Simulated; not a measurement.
**GeSe (Pnma): equation of state with a fit**

Where is the equilibrium volume of GeSe (Pnma), and how stiff is it? Wanted for GeSe (Pnma): an equation of state with a fit.

Program: the Python package of the program. Level of theory: DFT PBE, plane waves, PAW. These are calculated values, not measurements.

### Step 1. The system

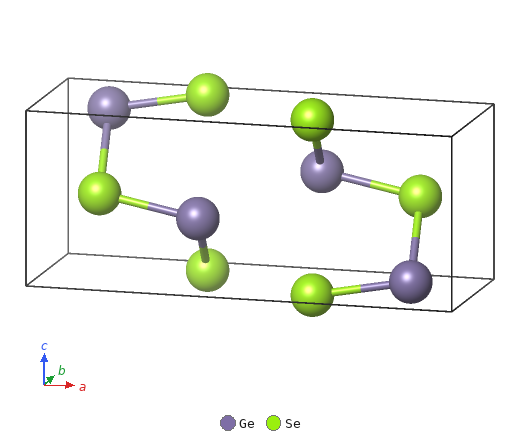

The structure that the script starts from, seen slightly off an axis (germanium purple, selenium green). Atoms on cell faces are repeated.

No structure file is read: the coordinates are typed or built in the script.

### Step 2. The script

eos_gese.py

```python
import dft
import numpy as np
from scipy.optimize import curve_fit

vectors0 = np.array([
    [10.79, 0.0, 0.0],
    [0.0, 3.82, 0.0],
    [0.0, 0.0, 4.38],
])
sites = [
    ("Ge", (0.121, 0.75, 0.894)),
    ("Ge", (0.621, 0.75, 0.606)),
    ("Ge", (0.379, 0.25, 0.394)),
    ("Ge", (0.879, 0.25, 0.106)),
    ("Se", (0.852, 0.75, 0.497)),
    ("Se", (0.352, 0.75, 0.003)),
    ("Se", (0.648, 0.25, 0.997)),
    ("Se", (0.148, 0.25, 0.503)),
]


def build(cell):
    crystal = dft.Crystal(lattice=dft.Lattice.of(cell))
    for symbol, position in sites:
        crystal = crystal.atom(symbol, position)
    return crystal

def vinet(v, e0, v0, b0, b1):
    eta = (v / v0) ** (1 / 3)
    return e0 + 2 * b0 * v0 / (b1 - 1) ** 2 * (2 - (5 + 3 * b1 * (eta - 1) - 3 * eta) * np.exp(-1.5 * (b1 - 1) * (eta - 1)))


def main() -> None:
    volumes, energies = [], []
    for scale in np.linspace(0.92, 1.08, 7):
        cell = vectors0 * scale ** (1 / 3)
        job = build(cell).calculation()
        job = job.functional("PBE").occupations("Fermi-Dirac")
        job = job.basis(500)
        job = job.kpoints(2, 6, 6)
        rep = job.run().report
        volumes.append(abs(np.linalg.det(cell)) / len(sites))
        energies.append(rep["free_energy_ev"] / len(sites))
        print(f"V = {volumes[-1]:8.4f} A^3/atom  F = {energies[-1]:.5f} eV/atom")

    guess = (min(energies), volumes[int(np.argmin(energies))], 0.5, 4.5)
    (e0, v0, b0, b1), _ = curve_fit(vinet, np.array(volumes), np.array(energies), p0=guess, maxfev=20000)
    print(f"Vinet fit: V0 = {v0:.4f} A^3/atom, B0 = {160.21766 * b0:.1f} GPa, B1 = {b1:.2f}")
    print("largest residual", round(1000 * float(np.abs(vinet(np.array(volumes), e0, v0, b0, b1) - energies).max()), 3), "meV/atom")


if __name__ == "__main__":
    main()
```

### Step 3. The input behind the calls

The engine receives this input (first run):

```yaml
crystal:
  lattice:
    - [10.494233434901455, 0.0, 0.0]
    - [0.0, 3.7152893161560296, 0.0]
    - [0.0, 0.0, 4.259939058838589]
  atoms:
    - { symbol: Ge, position: [0.121, 0.75, 0.894] }
    - { symbol: Ge, position: [0.621, 0.75, 0.606] }
    - { symbol: Ge, position: [0.379, 0.25, 0.394] }
    - { symbol: Ge, position: [0.879, 0.25, 0.106] }
    - { symbol: Se, position: [0.852, 0.75, 0.497] }
    - { symbol: Se, position: [0.352, 0.75, 0.003] }
    - { symbol: Se, position: [0.648, 0.25, 0.997] }
    - { symbol: Se, position: [0.148, 0.25, 0.503] }
basis:
  ecutwfc: 500.0
kpoints:
  mp_grid:
    grid: [2, 6, 6]
hamiltonian:
  xc: pbe
scf:
  occupations:
    method: fermi_dirac
```

### Step 4. The run

Launch:

```
$ python eos_gese.py
```

What it wrote:

```text
V =  20.7614 A^3/atom  F = -4882.16853 eV/atom
V =  21.3632 A^3/atom  F = -4882.20070 eV/atom
V =  21.9650 A^3/atom  F = -4882.22410 eV/atom
V =  22.5667 A^3/atom  F = -4882.23984 eV/atom
V =  23.1685 A^3/atom  F = -4882.24889 eV/atom
V =  23.7703 A^3/atom  F = -4882.25208 eV/atom
V =  24.3721 A^3/atom  F = -4882.25013 eV/atom
Vinet fit: V0 = 23.8302 A^3/atom, B0 = 53.2 GPa, B1 = 4.32
largest residual 0.004 meV/atom
```

Wall time 3.6 min (1 thread of Arm Neoverse V1, shared host); peak memory 0.78 GiB.

### Step 5. Inputs of later runs

The engine's inputs for some of the other runs:

Run 2, against run 1:

```diff
@@ -3,3 +3,3 @@
-    - [10.494233434901455, 0.0, 0.0]
-    - [0.0, 3.7152893161560296, 0.0]
-    - [0.0, 0.0, 4.259939058838589]
+    - [10.594662823567054, 0.0, 0.0]
+    - [0.0, 3.750844484339773, 0.0]
+    - [0.0, 0.0, 4.300706502986442]
```

Run 3, against run 1:

```diff
@@ -3,3 +3,3 @@
-    - [10.494233434901455, 0.0, 0.0]
-    - [0.0, 3.7152893161560296, 0.0]
-    - [0.0, 0.0, 4.259939058838589]
+    - [10.693223486387055, 0.0, 0.0]
+    - [0.0, 3.7857380646893932, 0.0]
+    - [0.0, 0.0, 4.3407153726019745]
```

Run 4, against run 1:

```diff
@@ -3,3 +3,3 @@
-    - [10.494233434901455, 0.0, 0.0]
-    - [0.0, 3.7152893161560296, 0.0]
-    - [0.0, 0.0, 4.259939058838589]
+    - [10.79, 0.0, 0.0]
+    - [0.0, 3.82, 0.0]
+    - [0.0, 0.0, 4.38]
```

### Step 6. The runs side by side

One row for each of the 7 runs:

```
run  volume (Å³/atom)  energy from run 6 (meV/atom)  SCF cycles  CPU time (s)
  1            20.761                         83.54           7            27
  2            21.363                         51.38           7            26
  3            21.965                         27.98           7            26
  4            22.567                         12.23           7            31
  5            23.169                          3.19           7            31
  6            23.770                          0.00           7            33
  7            24.372                          1.95           7            32
```

Energies are free energies F = E - TS of the smeared occupations. 

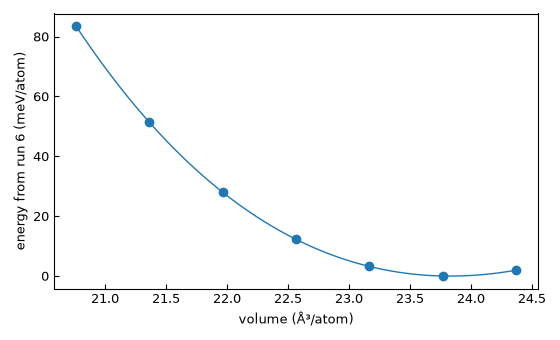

Energy against volume; the line is a third-order Birch-Murnaghan fit.

### Step 7. Results

| quantity | value |
| --- | --- |
| runs compared | 7 |
| range of energy | 83.54 meV/atom |
| lowest point, volume (Å³/atom) | 23.770 |
| equilibrium volume (fit) | 23.83 Å³/atom |
| bulk modulus (fit) | 53 GPa |

In words: A third-order Birch-Murnaghan fit through the 7 points (the script's own form differs a little) has its minimum at 23.83 Å³ an atom, 5.6 % above the typed cell, with a bulk modulus of 53 GPa and dB/dP = 4.2. From that minimum the energy rises by 83.6 meV an atom on the compressed side and 2.0 meV on the expanded side. The window is off centre, so dB/dP is rough. Shape and fractional positions are held along the curve, so the bulk modulus is an upper value where they are free to relax, by a factor of two or more in layered or hydrogen-bonded cells.
